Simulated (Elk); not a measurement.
HoN: single-point calculation

HoN (Fm-3m, 2 atoms in the cell), computed with DFT, LDA (Perdew-Wang), all-electron APW+lo, Dirac cores, scalar-relativistic bands, spin-polarised (Elk 11.2.3 (patched build)).

The structure derives from an entry of the Crystallography Open Database. It belongs to a series of runs on one base structure; here: magnetic structure factors without spin-orbit coupling, Elk.

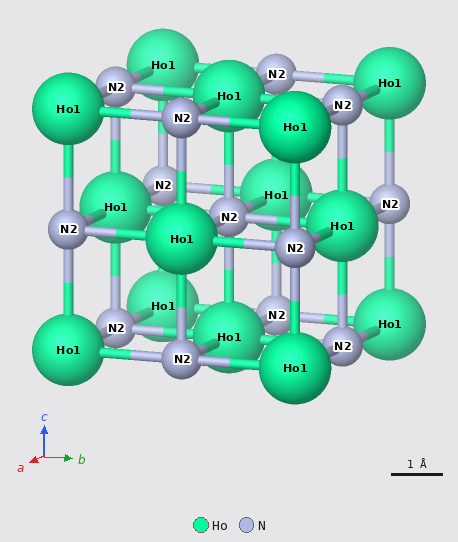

Figure 1. The structure (ball-and-stick view of the cell 4 times as large as that of the calculation, set on its symmetry axes, seen slightly off an axis; atoms are numbered from 1 in the order of the input).

## Summary

| quantity | value |
| --- | --- |
| outcome | converged |
| space group (tolerance 0.01 Å) | Fm-3m (225) |
| total energy | −12674.985351 hartree |
| Fermi energy | 0.325199 hartree |
| hardware | 2 threads of Arm Neoverse V2, 24 GiB of memory available, shared host |
| wall time | 54 s (CPU time 1.7 min) |
| peak memory | 0.1 GiB |

## Notes

The electronic state found may not be the lowest one.

## The input (elk.in)
```
tasks
  0
  195
  196

xctype
  3

rgkmax
  7.5

gmaxvr
  14.0

lmaxapw
  9

lmaxo
  7

lmaxi
  2

nrmtscf
  1.5

nempty
  14

epspot
  1e-06

epsengy
  1e-05

maxscl
  160

lradstp
  4

swidth
  0.0036749

hmaxvr
  7.0

reducebf
  0.5

spinpol
  .true.

sppath
  './'

avec
  0.00000000000 4.60148311346 4.60148311346
  4.60148311346 0.00000000000 4.60148311346
  4.60148311346 4.60148311346 0.00000000000

atoms
  2
  'Ho.in'
  1
  0.000000000000 0.000000000000 0.000000000000   0.00000 0.00000 -0.50000
  'N.in'
  1
  0.500000000000 0.500000000000 0.500000000000   0.00000 0.00000 0.00000

ngridk
  12 12 12
```

Run as:
```bash
OMP_NUM_THREADS=2 elk
```

## Standard output
```
┌─────────────────────────────────┐
│ Elk code version 11.2.3 started │
└─────────────────────────────────┘

┌──────────────────┐
│ Current task : 0 │
└──────────────────┘

┌────────────────────┐
│ Current task : 195 │
└────────────────────┘

Info(sfacrho): density structure factors written to SFACRHO.OUT

 Energy window :   -1100000.000       1100000.000

┌────────────────────┐
│ Current task : 196 │
└────────────────────┘

Info(sfacmag): magnetic structure factors written to SFACMAG_j.OUT
 for magnetic components j =  1
 (this corresponds to the z-component of the magnetisation)

 Energy window :   -1100000.000       1100000.000

┌──────────────────┐
│ Elk code stopped │
└──────────────────┘
```

## INFO.OUT (set-up, first and last loops)
```
┌─────────────────────────┐
│ Elk code version 11.2.3 │
└─────────────────────────┘

All units are atomic (Hartree, Bohr, etc.)

┌─────────────────────────────────────────────────┐
│ Ground-state run starting from atomic densities │
└─────────────────────────────────────────────────┘

Lattice vectors :
   0.000000000       4.601483113       4.601483113
   4.601483113       0.000000000       4.601483113
   4.601483113       4.601483113       0.000000000

Reciprocal lattice vectors :
 -0.6827348001      0.6827348001      0.6827348001
  0.6827348001     -0.6827348001      0.6827348001
  0.6827348001      0.6827348001     -0.6827348001

Unit cell volume      :    194.8603568
Brillouin zone volume :    1.272963970

Muffin-tin inner radius fraction :   0.1000000000E-01

Nuclei treated as point charges

Species : 1 (Ho)
 parameters loaded from : Ho.in
 name : holmium
 nuclear charge    :   -67.00000000
 electronic charge :    67.00000000
 atomic mass :    300649.5814
 muffin-tin radius :    2.570000000
 number of radial points in muffin-tin :   1049
 inner part over the whole radius :   0.9872828200E-02
 number on inner part of muffin-tin    :    757
 approximate nuclear radius :   0.9754464560E-04
 number of mesh points to nuclear radius :    405
 atomic positions (lattice), magnetic fields (Cartesian) :
  1 :   0.00000000  0.00000000  0.00000000    0.00000000  0.00000000 -0.50000000

Species : 2 (N)
 parameters loaded from : N.in
 name : nitrogen
 nuclear charge    :   -7.000000000
 electronic charge :    7.000000000
 atomic mass :    25532.65216
 muffin-tin radius :    1.650000000
 number of radial points in muffin-tin :    449
 inner part over the whole radius :   0.9205196498E-02
 number on inner part of muffin-tin    :    309
 approximate nuclear radius :   0.4939692610E-04
 number of mesh points to nuclear radius :    138
 atomic positions (lattice), magnetic fields (Cartesian) :
  1 :   0.50000000  0.50000000  0.50000000    0.00000000  0.00000000  0.00000000

Total number of atoms per unit cell :    2
Total muffin-tin volume :    89.91957809
 ratio of muffin-tin to unit cell volume :   0.4614564992

Spin treatment :
 spin-polarised
 global magnetic field (Cartesian) :    0.000000000       0.000000000       0.000000000
 collinear magnetisation in z-direction

Number of Bravais lattice symmetries :   48
Number of crystal symmetries         :   48
Crystal has inversion symmetry
Real symmetric eigensolver will be used

k-point grid :     12    12    12
k-point offset :    0.000000000       0.000000000       0.000000000
k-point set is reduced with full crystal symmetry group
Total number of k-points :       72

Muffin-tin radius times maximum |G+k| :    7.500000000
 using average radius
Maximum |G+k| for APW functions       :    3.554502370
Maximum (1/2)|G+k|²                   :    6.317243548
Maximum |G| for potential and density :    14.00000000
Constant for pseudocharge density :    9
 order of it for each species :   16  16
 order of it for pair densities of each species (exact exchange by exxq0 0: 17) :   16   5
Radial integration step length :    4

G-vector grid sizes :     30    30    30
Number of G-vectors :     9185

Maximum angular momentum used for
 APW functions            :    9
 outer part of muffin-tin :    7
 inner part of muffin-tin :    2

Total nuclear charge    :   -74.00000000
Total core charge       :    48.00000000
Total valence charge    :    26.00000000
Total excess charge     :    0.000000000
Total electronic charge :    74.00000000

Effective Wigner radius, rₛ :   0.8566453362

Number of empty states         :     28
Total number of valence states :     84
Total number of core states    :     48

Third-order local-orbitals added for an l without core states : T
Total number of local-orbitals :     42

Exchange-correlation functional :      3     0     0
 Perdew-Wang/Ceperley-Alder, Phys. Rev. B 45, 13244 (1992)
 gradient requirement :    0
 local density approximation (LDA)

Smearing type :    3
 Fermi-Dirac
Smearing width :   0.3674900000E-02
Effective electronic temperature (K) :    1160.441639

Mixing type :    3
 Broyden mixing, J. Phys. A: Math. Gen. 17, L317 (1984)

Kohn-Sham potential initialised from atomic data

┌──────────────────────────────┐
│ Self-consistent loop started │
└──────────────────────────────┘

┌─────────────────┐
│ Loop number : 1 │
└─────────────────┘

Energies :
 Fermi                       :     0.38084948929255
 sum of occupied eigenvalues :     -7762.4396774417
 electron kinetic            :      13857.171333913
 core electron kinetic       :      13607.653179017
 Coulomb                     :     -26261.271177475
 Coulomb potential           :     -21461.109941718
 nuclear-nuclear             :     -1185.9368562428
 electron-nuclear            :     -28711.587851673
 Hartree                     :      3636.2535304412
 Madelung                    :     -15530.716206616
 xc potential                :     -157.89321976799
 xc effective B-field        :    -0.64809809829565
 external B-field            :      0.0000000000000
 exchange                    :     -258.30377306832
 correlation                 :     -7.1115439851059
 electron entropic           :    -0.16866312229115E-02
 total energy                :     -12669.516847246
 (external B-field energy excluded from total)

Charges :
 core                        :    48.00000000
 valence                     :    26.00000000
 interstitial                :    4.193842923
 muffin-tins (core leakage)
  species : 1 (Ho)
   atom 1                    :    62.47559741     (  0.1876592900E-04)
  species : 2 (N)
   atom 1                    :    7.330559671     (  0.7182108730E-07)
 total in muffin-tins        :    69.80615708
 total calculated charge     :    73.99828910
 total charge                :    74.00000000
 error                       :   0.1710897148E-02

Moments :
 interstitial                :   0.1017861125
 muffin-tins
  species : 1 (Ho)
   atom 1                    :    6.925856115
  species : 2 (N)
   atom 1                    :   0.1822687707E-01
 total in muffin-tins        :    6.944082992
 total moment                :    7.045869104

┌─────────────────┐
│ Loop number : 2 │
└─────────────────┘

Energies :
 Fermi                       :     0.37888745325559
 sum of occupied eigenvalues :     -7764.1502654156
 electron kinetic            :      13863.388095304
 core electron kinetic       :      13610.395066343
 Coulomb                     :     -26265.516064156
 Coulomb potential           :     -21457.247480212
 nuclear-nuclear             :     -1185.9368562428
 electron-nuclear            :     -28723.928621575
 Hartree                     :      3644.3494136621
 Madelung                    :     -15536.892324050
 xc potential                :     -169.69111365224
 xc effective B-field        :    -0.64462641807173
 external B-field            :      0.0000000000000
 exchange                    :     -258.50413972200
 correlation                 :     -7.1161271499317
 electron entropic           :    -0.18406799474632E-02
 total energy                :     -12667.750076404
 (external B-field energy excluded from total)

Charges :
 core                        :    48.00000000
 valence                     :    26.00000000
 interstitial                :    4.157949989
 muffin-tins (core leakage)
  species : 1 (Ho)
   atom 1                    :    62.56928087     (  0.1820779791E-04)
  species : 2 (N)
   atom 1                    :    7.272769142     (  0.7473034569E-07)
 total in muffin-tins        :    69.84205001
 total calculated charge     :    73.99832118
 total charge                :    74.00000000
 error                       :   0.1678816303E-02

Moments :
 interstitial                :   0.8585283903E-01
 muffin-tins
  species : 1 (Ho)
   atom 1                    :    6.885541073
  species : 2 (N)
   atom 1                    :   0.1909033454E-01
 total in muffin-tins        :    6.904631408
 total moment                :    6.990484247

RMS change in Kohn-Sham potential (target) :    2.014322768     (  0.1000000000E-05)
Absolute change in total energy (target)   :    1.766770842     (  0.1000000000E-04)

[... loops left out ...]

┌──────────────────┐
│ Loop number : 24 │
└──────────────────┘

Energies :
 Fermi                       :     0.32519817251380
 sum of occupied eigenvalues :     -7767.1513824426
 electron kinetic            :      13937.529668268
 core electron kinetic       :      13610.325930931
 Coulomb                     :     -26342.339537981
 Coulomb potential           :     -21346.218271121
 nuclear-nuclear             :     -1185.9368562428
 electron-nuclear            :     -28988.505733476
 Hartree                     :      3832.1030517377
 Madelung                    :     -15669.230402421
 xc potential                :     -358.25348167394
 xc effective B-field        :    -0.20929820657407
 external B-field            :      0.0000000000000
 exchange                    :     -262.91684359511
 correlation                 :     -7.2451707876101
 electron entropic           :    -0.13506279756750E-01
 total energy                :     -12674.985390375
 (external B-field energy excluded from total)

Charges :
 core                        :    48.00000000
 valence                     :    26.00000000
 interstitial                :    3.108615070
 muffin-tins (core leakage)
  species : 1 (Ho)
   atom 1                    :    64.89737528     (  0.1441697381E-04)
  species : 2 (N)
   atom 1                    :    5.994009654     (  0.8609360735E-07)
 total in muffin-tins        :    70.89138493
 total calculated charge     :    73.99922465
 total charge                :    74.00000000
 error                       :   0.7753490843E-03

Moments :
 interstitial                :   0.4131805912E-01
 muffin-tins
  species : 1 (Ho)
   atom 1                    :    3.853633839
  species : 2 (N)
   atom 1                    :   0.9766119344E-01
 total in muffin-tins        :    3.951295032
 total moment                :    3.992613091

RMS change in Kohn-Sham potential (target) :   0.9119512511E-06 (  0.1000000000E-05)
Absolute change in total energy (target)   :   0.4880439519E-06 (  0.1000000000E-04)

Convergence targets achieved

┌──────────────────┐
│ Loop number : 25 │
└──────────────────┘

Energies :
 Fermi                       :     0.32519877651861
 sum of occupied eigenvalues :     -7767.1513483988
 electron kinetic            :      13937.529667511
 core electron kinetic       :      13610.325958375
 Coulomb                     :     -26342.339499785
 Coulomb potential           :     -21346.218318976
 nuclear-nuclear             :     -1185.9368562428
 electron-nuclear            :     -28988.505609425
 Hartree                     :      3832.1029658825
 Madelung                    :     -15669.230340298
 xc potential                :     -358.25339894725
 xc effective B-field        :    -0.20929813821190
 external B-field            :      0.0000000000000
 exchange                    :     -262.91684146054
 correlation                 :     -7.2451707518896
 electron entropic           :    -0.13506296838854E-01
 total energy                :     -12674.985350784
 (external B-field energy excluded from total)

Charges :
 core                        :    48.00000000
 valence                     :    26.00000000
 interstitial                :    3.108615121
 muffin-tins (core leakage)
  species : 1 (Ho)
   atom 1                    :    64.89737434     (  0.1441698150E-04)
  species : 2 (N)
   atom 1                    :    5.994010542     (  0.8609349367E-07)
 total in muffin-tins        :    70.89138488
 total calculated charge     :    73.99922465
 total charge                :    74.00000000
 error                       :   0.7753493847E-03

Moments :
 interstitial                :   0.4131481192E-01
 muffin-tins
  species : 1 (Ho)
   atom 1                    :    3.853630862
  species : 2 (N)
   atom 1                    :   0.9767061073E-01
 total in muffin-tins        :    3.951301473
 total moment                :    3.992616285

┌──────────────────────────────┐
│ Self-consistent loop stopped │
└──────────────────────────────┘

Wrote STATE.OUT
```

## File EVALCORE.OUT
```
Species :    1 (Ho), atom :    1
 n =  1, l =  0, k =  1 :   -2035.053651
 n =  2, l =  0, k =  1 :   -339.9517632
 n =  2, l =  1, k =  1 :   -323.6408035
 n =  2, l =  1, k =  2 :   -292.1846682
 n =  3, l =  0, k =  1 :   -75.64640009
 n =  3, l =  1, k =  1 :   -68.49795036
 n =  3, l =  1, k =  2 :   -61.93077155
 n =  3, l =  2, k =  2 :   -49.63569878
 n =  3, l =  2, k =  3 :   -48.19976357
 n =  4, l =  0, k =  1 :   -14.63373940
 n =  4, l =  1, k =  1 :   -11.79542181
 n =  4, l =  1, k =  2 :   -10.31083292
 n =  4, l =  2, k =  2 :   -5.628747473
 n =  4, l =  2, k =  3 :   -5.358579472

Species :    2 (N), atom :    1
 n =  1, l =  0, k =  1 :   -13.34573408
```

## File LINENGY.OUT
```
Species : 1 (Ho), atom : 1
 APW functions :
  l = 0, energy derivative = 0 :   0.1500000000
  l = 1, energy derivative = 0 :   0.1500000000
  l = 2, energy derivative = 0 :   0.1500000000
  l = 3, energy derivative = 0 :   0.1500000000
  l = 4, energy derivative = 0 :   0.1500000000
  l = 5, energy derivative = 0 :   0.1500000000
  l = 6, energy derivative = 0 :   0.1500000000
  l = 7, energy derivative = 0 :   0.1500000000
  l = 8, energy derivative = 0 :   0.1500000000
  l = 9, energy derivative = 0 :   0.1500000000
 local-orbital functions :
  l.o. = 1, l = 0, energy derivative = 0 :   0.1500000000
  l.o. = 1, l = 0, energy derivative = 1 :   0.1500000000
  l.o. = 2, l = 1, energy derivative = 0 :   0.1500000000
  l.o. = 2, l = 1, energy derivative = 1 :   0.1500000000
  l.o. = 3, l = 2, energy derivative = 0 :   0.1500000000
  l.o. = 3, l = 2, energy derivative = 1 :   0.1500000000
  l.o. = 4, l = 3, energy derivative = 0 :   0.1500000000
  l.o. = 4, l = 3, energy derivative = 1 :   0.1500000000
  l.o. = 5, l = 3, energy derivative = 0 :   0.1500000000
  l.o. = 5, l = 3, energy derivative = 0 :   0.2751151245
  l.o. = 6, l = 0, energy derivative = 0 :   0.1500000000
  l.o. = 6, l = 0, energy derivative = 0 :   -1.388108575
  l.o. = 7, l = 1, energy derivative = 0 :   0.1500000000
  l.o. = 7, l = 1, energy derivative = 0 :  -0.4505547516
  l.o. = 8, l = 3, energy derivative = 0 :   0.1500000000
  l.o. = 8, l = 3, energy derivative = 1 :   0.1500000000
  l.o. = 8, l = 3, energy derivative = 2 :   0.1500000000

Species : 2 (N), atom : 1
 APW functions :
  l = 0, energy derivative = 0 :   0.1500000000
  l = 1, energy derivative = 0 :   0.1500000000
  l = 2, energy derivative = 0 :   0.1500000000
  l = 3, energy derivative = 0 :   0.1500000000
  l = 4, energy derivative = 0 :   0.1500000000
  l = 5, energy derivative = 0 :   0.1500000000
  l = 6, energy derivative = 0 :   0.1500000000
  l = 7, energy derivative = 0 :   0.1500000000
  l = 8, energy derivative = 0 :   0.1500000000
  l = 9, energy derivative = 0 :   0.1500000000
 local-orbital functions :
  l.o. = 1, l = 0, energy derivative = 0 :   0.1500000000
  l.o. = 1, l = 0, energy derivative = 1 :   0.1500000000
  l.o. = 2, l = 1, energy derivative = 0 :   0.1500000000
  l.o. = 2, l = 1, energy derivative = 1 :   0.1500000000
  l.o. = 3, l = 0, energy derivative = 0 :   0.1500000000
  l.o. = 3, l = 0, energy derivative = 0 :   0.2303814982
  l.o. = 4, l = 1, energy derivative = 0 :   0.1500000000
  l.o. = 4, l = 1, energy derivative = 1 :   0.1500000000
  l.o. = 4, l = 1, energy derivative = 2 :   0.1500000000
```

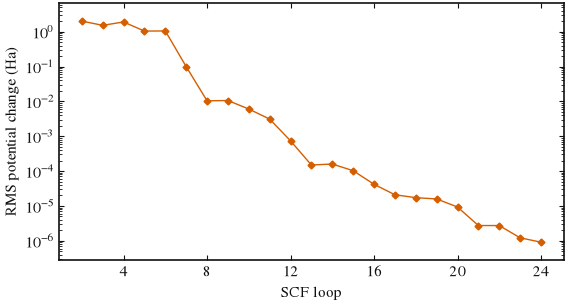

Figure 2. Convergence of the self-consistent field: RMS potential change against the SCF loop. The residual falls almost steadily, with no more than small rises.
